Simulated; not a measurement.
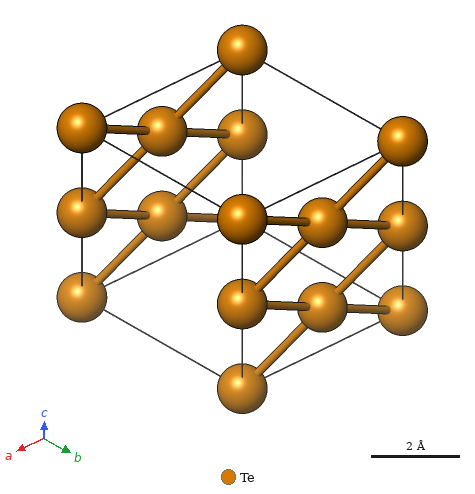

Drawn in the ball-and-stick manner and seen along [111]. One unit cell is framed, with atoms on its boundary repeated.

Lattice: a = 4.173 Å, b = 4.348 Å, c = 8.452 Å, α = 90.00°, β = 90.00°, γ = 118.68°.

A stick is drawn for Te–Te up to 3.20 Å (cut-off distances).

The composition is Te.

### How is Te coordinated?

Four Te in a square planar arrangement at about 3.0 Å.

### What is the topology of the bonding, in broad terms?

The contacts within bonding distance build Te layers parallel to (010).

Its origin is a structure as deposited in the Crystallography Open Database, with elements exchanged, so it need not be a known form of the compound. This is the structure after a relaxation with DFT PBEsol, scalar-relativistic, plane waves, PAW.

Run time: the PBEsol cell relaxation behind this (4 atoms in its input) took 2.9 min of wall time on one thread of Intel Xeon 6975P-C (Granite Rapids), with a peak memory of 0.94 GiB. The host was shared, so the time is rough. The program was a development build.
